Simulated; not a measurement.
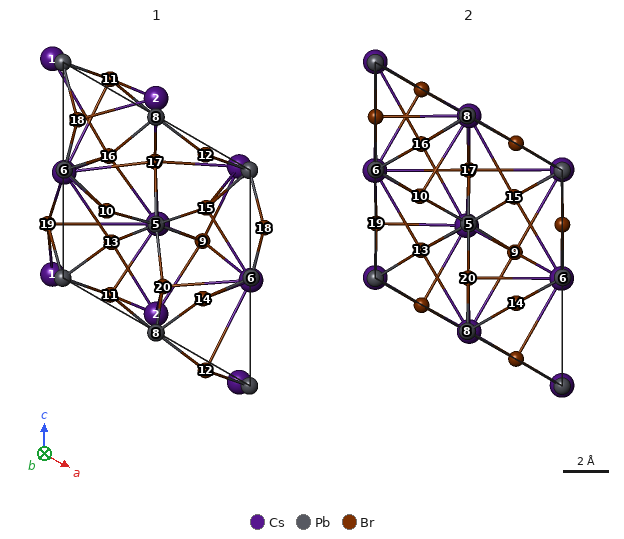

Two geometries of a crystal of CsPbBr3 (set up in P1), drawn at one scale. One is the start of a relaxation, the other its converged end. A ball-and-stick model of the cell of the calculation, seen along the b axis.

Level of theory: DFT PBEsol, scalar-relativistic, plane waves, PAW. (plane-wave cutoff 420 eV; k-point mesh 2 × 2 × 2; occupations gaussian; smearing width 0.02 eV; mesh shifted by (0.5, 0.5, 0.5); no spin polarisation; atoms relaxed in a fixed cell; force threshold 0.03 eV/Å; at most 25 steps)

> Which geometry has the lower energy?

Structure 1 is the relaxed one. Over 16 geometry steps the energy falls by 22.9 meV per atom. Largest force component: 0.53 eV/Å at the start, 0.018 eV/Å at the end. The forces were under the threshold at step 4 (counted from 0), but the run went on from there. A Cs atom moves most: 0.94 Å along [0 1 1]. Largest moves by element: Cs 0.94 Å, Br 0.74 Å, Pb 0.09 Å. The cell stays as it was. Some distances before and after: Br–Cs 4.196 → 5.546 Å, Br–Cs 4.193 → 5.505 Å, Br–Cs 4.127 → 5.410 Å, Br–Cs 4.213 → 5.179 Å. Near contacts open: Br–Cs (4.13 → 5.41 Å), Br–Cs (4.19 → 5.50 Å), Br–Cs (4.20 → 5.53 Å), Br–Cs (4.20 → 5.55 Å). Among the angles between lasting bonds that change: Cs–Br–Pb 89.5° → 118.2°, Cs–Br–Pb 89.4° → 116.0°, Pb–Br–Pb 177.8° → 151.5°. The space group stays P1 (No. 1).

Time and hardware: the PBEsol relaxation behind this (20 atoms in its input) needed 2.3 min on 8 threads of Arm Neoverse V1, with a peak memory of 2 GiB. Launch command: `dft run input.yaml --threads 8 --pin off --max-ram 14336MiB --backend cpu --events-out ev --progress --plain --runs-dir out`. The host was shared, and the program was a development build.
